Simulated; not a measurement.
# A series of single points on BaTiO3

System: BaTiO3 (10 atoms in the cell).
Method: DFT PBE+U, scalar-relativistic, plane waves, PAW, Ueff = 4 eV on Ti d, no spin polarisation.

The 6 runs differ only in the geometry, by a shift of atoms along one path in a fixed cell. The shift s is measured from run 4: O5 moves along the Cartesian direction (−0.04, −0.57, 0.82), and Ti3, Ti4, O6, O7, O8, O9 and O10 with it in fixed proportion. The structure derives from an entry of the Crystallography Open Database.

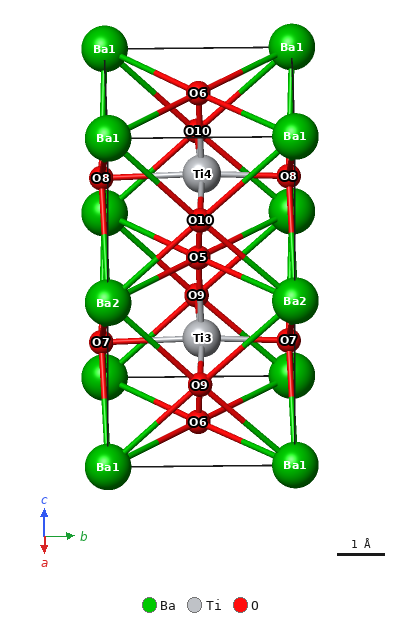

Figure 1. The structure of run 4 (ball-and-stick view of the cell of the calculation, seen at an oblique angle; atoms are numbered from 1 in the order of the input). An atom can appear more than once, as a periodic image.

**Input of run 4**
```yaml
crystal:
  lattice:
    - [2.8603720851, 1.6514365933, 2.3460535783]
    - [-2.8603720851, 1.6514365933, 2.3460535783]
    - [0.0, -6.6057463733, 4.6921071566]
  atoms:
    - { symbol: Ba, position: [0.0027385099, 0.0027521191, 0.0012746456] }
    - { symbol: Ba, position: [0.0027385099, 0.0027521191, 0.5012746456] }
    - { symbol: Ti, position: [0.5123857779, 0.5122889453, 0.2568650674] }
    - { symbol: Ti, position: [0.5123857779, 0.5122889453, 0.7568650674] }
    - { symbol: O, position: [0.4929682559, 0.4936771487, 0.4970668465] }
    - { symbol: O, position: [0.4929682559, 0.4936771487, 0.9970668465] }
    - { symbol: O, position: [0.4935859866, 0.976197743, 0.2418661675] }
    - { symbol: O, position: [0.4935859866, 0.976197743, 0.7418661675] }
    - { symbol: O, position: [0.9774014852, 0.494253733, 0.2418458531] }
    - { symbol: O, position: [0.9774014852, 0.494253733, 0.7418458531] }
basis:
  ecutwfc: 420
kpoints:
  mp_grid: { grid: [6, 6, 4] }
hamiltonian:
  xc: pbe
  hubbard: { sites: [{ species: Ti, l: d, u_eff: 4.0 }] }
scf:
  occupations: { method: gaussian, width: 0.05 }
output:
  forces: true
  stress: true
  eigenvalues: true
```

Command:
```bash
dft run input.yaml --threads 2 --pin off --max-ram 5120MiB --backend cpu --events-out ev --progress --plain --runs-dir out
```

Lattice vectors (Å) and fractional positions of run 4:
```
   2.860372    1.651437    2.346054
  -2.860372    1.651437    2.346054
   0.000000   -6.605746    4.692107
Ba  0.002739  0.002752  0.001275
Ba  0.002739  0.002752  0.501275
Ti  0.512386  0.512289  0.256865
Ti  0.512386  0.512289  0.756865
O   0.492968  0.493677  0.497067
O   0.492968  0.493677  0.997067
O   0.493586  0.976198  0.241866
O   0.493586  0.976198  0.741866
O   0.977401  0.494254  0.241846
O   0.977401  0.494254  0.741846
```

Run 5 differs from it as follows:
```diff
-    - { symbol: Ba, position: [0.0027385099, 0.0027521191, 0.0012746456] }
-    - { symbol: Ba, position: [0.0027385099, 0.0027521191, 0.5012746456] }
-    - { symbol: Ti, position: [0.5123857779, 0.5122889453, 0.2568650674] }
-    - { symbol: Ti, position: [0.5123857779, 0.5122889453, 0.7568650674] }
-    - { symbol: O, position: [0.4929682559, 0.4936771487, 0.4970668465] }
-    - { symbol: O, position: [0.4929682559, 0.4936771487, 0.9970668465] }
-    - { symbol: O, position: [0.4935859866, 0.976197743, 0.2418661675] }
-    - { symbol: O, position: [0.4935859866, 0.976197743, 0.7418661675] }
-    - { symbol: O, position: [0.9774014852, 0.494253733, 0.2418458531] }
-    - { symbol: O, position: [0.9774014852, 0.494253733, 0.7418458531] }
+    - { symbol: Ba, position: [0.0027970017, 0.00282422, 0.0012092821] }
+    - { symbol: Ba, position: [0.0027970017, 0.00282422, 0.5012092821] }
+    - { symbol: Ti, position: [0.5119723048, 0.5117786397, 0.2573305093] }
+    - { symbol: Ti, position: [0.5119723048, 0.5117786397, 0.7573305093] }
+    - { symbol: O, position: [0.4956138069, 0.4970315924, 0.5028460323] }
+    - { symbol: O, position: [0.4956138069, 0.4970315924, 1.0028460323] }
+    - { symbol: O, position: [0.4968492684, 0.9698201647, 0.2385709826] }
+    - { symbol: O, position: [0.4968492684, 0.9698201647, 0.7385709826] }
+    - { symbol: O, position: [0.9722276491, 0.4981847611, 0.2385303538] }
+    - { symbol: O, position: [0.9722276491, 0.4981847611, 0.7385303538] }
```

**Results, with one run withheld**

| run | shift s of O5 (Å) | free energy per atom, from the lowest run given (meV) | pressure (GPa) | gap on the mesh (eV) | force along the path (eV/Å) |
| --- | --- | --- | --- | --- | --- |
| 1 | −0.2500 | 109.04 | 3.57 | 2.62 | 12.206 |
| 2 | −0.2000 | 56.80 | 1.98 | 2.62 | 8.754 |
| 3 | −0.1500 | 20.95 | 0.87 | 2.62 | 5.633 |
| 4 | 0.0000 | 0.00 | 0.22 | 2.64 | −2.698 |
| 5 | 0.0500 | ? | ? | ? | ? |
| 6 | 0.1500 | 103.91 | 3.42 | 2.66 | −11.432 |

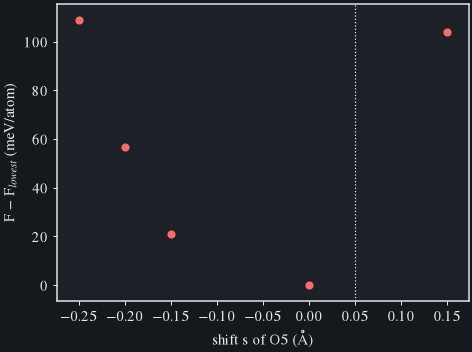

Figure 2. Free energy per atom of the runs given; the dotted line marks run 5.

Fit the runs given and predict run 5.

A cubic polynomial in the coordinate, fitted to the 5 runs given, misses them by at most 0.31 meV per atom. With x = s + 0.0900, it reads F = −3.1811 − 221.69 x + 2909.4 x² − 527.6 x³ (meV per atom). At run 5 it gives 21.36 meV per atom, and the run itself gives 20.31. The slope of the fit gives a force −dF/ds of −5.619 eV/Å along the path (summed over the atoms that move), and the printed forces give −5.441 eV/Å. The fit has its minimum at s = −0.0515 Å. The fit misses that run by 1.05 meV per atom. The gap on the mesh lies between 2.62 eV (run 2) and 2.66 eV (run 6); run 5 has 2.64 eV. These are gaps of this functional on this mesh, which can miss the band edges; they aren't the measured gap.

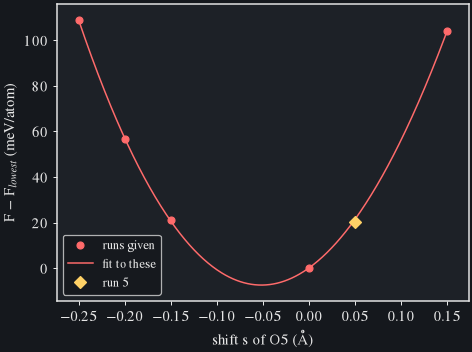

Figure 3. The fit and the withheld run.

**Output, shortened to warnings, some set-up lines, iterations and results (run 5)**
```
Basis set: ecut = 420 eV, 2587 PW (Γ), exchange–correlation on 60×60×120 points (8 copies of the dense FFT grid, shifted against one another)
Symmetry: 2 space group operations
k-points: 76 of 144 (time reversal used)
Initial density: superposition of atomic densities (chi_scale 0.1, normalization cell, long waves of neutral atoms under a Hubbard term (reshape's long-wave potential 0.00 eV rms, cloud 2.81 Å wide))
[...]
SCF iter   1: F=—  HF=-20313.353845 eV  |F-HF|=—  |Δ(HF+E_count)|=         —  Δρ=5.86e-2  dr2=6.51e0  ethr=3.10e-3  ⟨swp⟩=8.8  Hψ=17843  notcnv=0
SCF iter   2: F=—  HF=-20312.151891 eV  |F-HF|=—  |Δ(HF+E_count)|=    1.20e0  Δρ=3.17e-2  dr2=1.25e0  ethr=3.10e-3  ⟨swp⟩=3.2  Hψ=8355  notcnv=0  defer=251
SCF iter   3: F=—  HF=-20312.019815 eV  |F-HF|=—  |Δ(HF+E_count)|=   1.32e-1  Δρ=1.52e-2  dr2=3.97e-1  ethr=1.56e-3  ⟨swp⟩=2.5  Hψ=5641  notcnv=0  defer=251
SCF iter   4: F=—  HF=-20311.990338 eV  |F-HF|=—  |Δ(HF+E_count)|=   2.95e-2  Δρ=7.04e-3  dr2=6.09e-2  ethr=4.96e-4  ⟨swp⟩=3.1  Hψ=6683  notcnv=0  defer=251
SCF iter   5: F=—  HF=-20311.991207 eV  |F-HF|=—  |Δ(HF+E_count)|=   8.69e-4  Δρ=1.64e-3  dr2=3.40e-3  ethr=7.61e-5  ⟨swp⟩=2.7  Hψ=6609  notcnv=0  defer=212
SCF iter   6: F=—  HF=-20311.992649 eV  |F-HF|=—  |Δ(HF+E_count)|=   1.44e-3  Δρ=4.52e-4  dr2=2.20e-4  ethr=4.25e-6  ⟨swp⟩=2.0  Hψ=6378  notcnv=0  defer=212
SCF iter   7: F=—  HF=-20311.992779 eV  |F-HF|=—  |Δ(HF+E_count)|=   1.30e-4  Δρ=3.09e-4  dr2=1.11e-4  ethr=2.75e-7  ⟨swp⟩=2.0  Hψ=6026  notcnv=0  defer=212
SCF iter   8: F=—  HF=-20311.992764 eV  |F-HF|=—  |Δ(HF+E_count)|=   1.48e-5  Δρ=4.36e-5  dr2=1.92e-6  ethr=1.38e-7  ⟨swp⟩=2.1  Hψ=5658  notcnv=0  defer=206
SCF iter   9: F=—  HF=-20311.992766 eV  |F-HF|=—  |Δ(HF+E_count)|=   2.10e-6  Δρ=1.00e-5  dr2=2.00e-7  ethr=2.39e-9  ⟨swp⟩=2.0  Hψ=6577  notcnv=0  defer=206
SCF iter  10: F=-20311.992766 eV  HF=-20311.992766 eV  |F-HF|=4.66e-10  |Δ(HF+E_count)|=   8.74e-8  Δρ=2.29e-6  dr2=6.87e-9  ethr=1.25e-10  ⟨swp⟩=14.5  Hψ=18996  notcnv=0
SCF 1 converged in 10 iterations: F = -20311.992766 eV  dr2 = 6.87e-9
SCF converged after 10 iterations
Free energy (F): -20311.992766 eV
Harris-Foulkes:  -20311.992766 eV  (|F-HF|=4.66e-10)
Internal energy: -20311.992766 eV  (E = F + TS)
E sigma→0 (E₀):  -20311.992766 eV
Fermi energy:    11.311211 eV
--- Per-component energies (eV) ---
  E_band       = -323.753234
  E_kinetic    = 1936.538828
  E_local      = -4320.707871  (includes V_loc(G=0)·N_el)
  E_nonlocal   = 404.600863
  E_hartree    = 1679.083770
  E_xc         = -982.365372
  E_vxc        = -1091.381174  (∫ρ·V_xc dr)
  E_hubbard    = 6.758184  (on-site DFT+U / exact-exchange correction)
  E_vhub       = 4.703360  (the Hubbard potential's part of the band-sum identity)
  E_paw        = -13487.619650  (= ΣΔE_a)
  E_vpaw       = -615.690578  (= ΣTr[D̂ρ^β])
  E_aug_tail   = 0.014880  (compensation charges beyond the density's cutoff)
  E_ewald      = -5548.296398
  E_smearing   = -0.000000  (= −TS)
  E_closure    = 0.000000  (closes the sum)
  Σ components = -20311.992766   (vs F -20311.992766, Δ=0.00e0)
--- Forces (eV/Å), atoms counted from 1 ---
  atom   1  Ba     0.00772033    -0.13730824     0.00429667
  atom   2  Ba     0.00772033    -0.13730824     0.00429667
  atom   3  Ti    -0.00899278     0.35347287    -0.09684244
  atom   4  Ti    -0.00899278     0.35347287    -0.09684244
  atom   5  O      0.05022166     0.61833718    -0.99103196
  atom   6  O      0.05022166     0.61833718    -0.99103196
  atom   7  O     -0.73195368    -0.37515771     0.59728463
  atom   8  O     -0.73195368    -0.37515771     0.59728463
  atom   9  O      0.68300559    -0.45936194     0.48628148
  atom  10  O      0.68300559    -0.45936194     0.48628148
  max |Σ_I F_I| component: 3.57e-5 eV/Å
--- Stress (GPa, compression-positive) ---
        2.423206      -0.077475      -0.127997
       -0.077475      -0.929363       1.086485
       -0.127997       1.086487       1.072064
  P = ⅓ Tr σ = 0.8553 GPa (8.553 kbar)
Occupation matrices written to [file]
```

Timing: 6 timed runs behind this (PBE+U single point; inputs of 10 atoms) took 45 to 47 s of wall time each (median 46 s), on 2 threads of Arm Neoverse V1. The hosts were shared, and the program was a development build.
